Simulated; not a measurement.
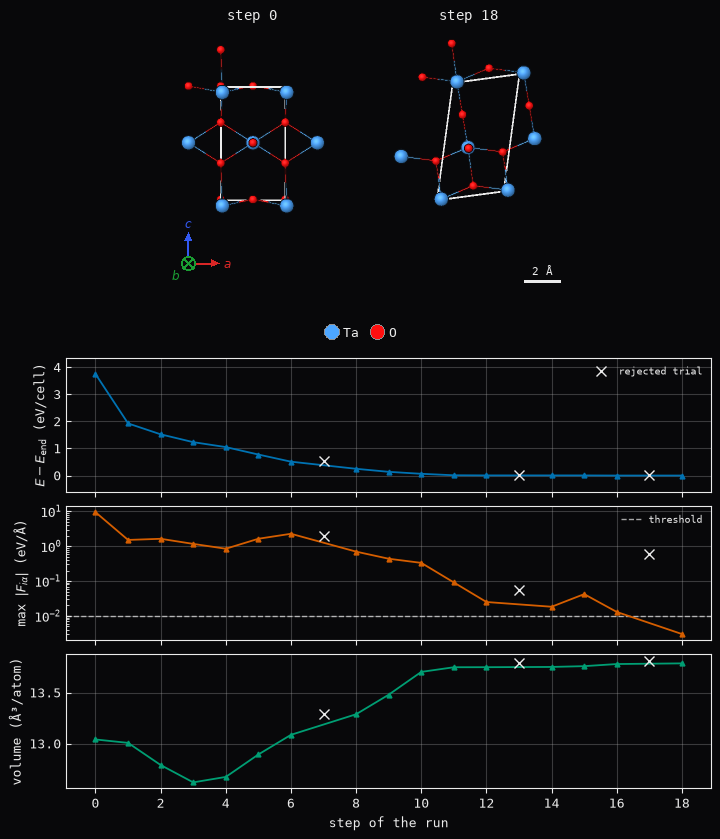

First and last geometry of a relaxation of a crystal of Ta$_{2}$O$_{5}$ (set up in P1), with the history of the run. A ball-and-stick model of the cell of the calculation, seen along the b axis.

Method: DFT r2SCAN, scalar-relativistic, plane waves, PAW. Settings: plane-wave cutoff 500 eV; k-point mesh 8 × 8 × 4; occupations gaussian; smearing width 0.05 eV; no spin polarisation; cell and atoms relaxed; force threshold 0.01 eV/Å; at most 80 steps.

What do the curves and the structures tell?

The run was cut off at its time limit before it had confirmed the relaxation, so the last structure need not be the relaxed one. An O atom moves most relative to the cell: 0.90 Å roughly along +a. By element the largest moves are O 0.90 Å, Ta 0.86 Å. Cell: a 3.666 → 3.830 Å (+4.5 %), b 3.857 → 3.878 Å (+0.5 %), c 6.456 → 6.735 Å (+4.3 %), α 90.0° → 89.7°, β 90.0° → 74.7°. Volume +5.7 %. Near-neighbour distances that change, for instance: O–Ta 2.169 → 4.221 Å, O–Ta 3.228 → 2.198 Å, Ta–Ta 4.078 → 3.336 Å, Ta–Ta 3.996 → 3.314 Å. New bonds form, among them: O–Ta (3.23 → 2.20 Å). Bonds break, among them: O–Ta (2.17 → 4.22 Å). Among the angles between lasting bonds that change: O–Ta–O 180.0° → 106.5°, Ta–O–Ta 119.0° → 180.0°, O–Ta–O 64.7° → 103.0°. The space group (tolerance 0.01 Å) goes from P1 (No. 1) to P-1 (No. 2). Over 15 accepted moves (18 points after the start) the energy falls by 3.750 eV per cell of the calculation. The largest force component goes from 9.5 to 0.003 eV/Å. Pressure: 8.69 GPa at the start and −0.03 GPa at the end. The line search rejected the trial steps at points 7, 13, 17 of the run, counted from 0.

```csv
step,"E − E(0), meV/atom","largest force component, eV/Å","pressure, GPa","volume, Å³/atom",note
0,0.00,9.4734,8.69,13.041,
1,-260.68,1.5160,0.44,13.008,
2,-318.25,1.6353,0.71,12.791,
3,-359.56,1.1679,0.28,12.621,
4,-385.59,0.8481,1.05,12.674,
5,-424.89,1.6386,0.49,12.894,
6,-462.55,2.2767,1.33,13.087,
7,-457.73,1.9040,1.82,13.296,rejected
8,-500.12,0.7002,0.61,13.289,
9,-516.09,0.4381,0.05,13.480,
10,-526.54,0.3332,-1.16,13.703,
11,-534.26,0.0915,-0.05,13.749,
12,-534.98,0.0252,0.09,13.749,
13,-534.79,0.0568,-0.66,13.795,rejected
14,-535.06,0.0184,0.06,13.752,
15,-535.14,0.0424,-0.05,13.760,
16,-535.70,0.0131,0.02,13.780,
17,-532.99,0.5847,0.57,13.815,rejected
18,-535.71,0.0030,-0.03,13.787,
```

Cost: the r2SCAN cell relaxation behind this (7 atoms in its input) was stopped at its time limit after 14 min of wall time on 2 threads of Intel Xeon at 2.7 GHz, with a peak memory of 0.81 GiB. The command was `dft run input.yaml --threads 2 --pin off --max-ram 5120MiB --backend cpu --events-out ev --progress --plain --runs-dir out`. The host was shared, so the time is rough. The program was a development build.
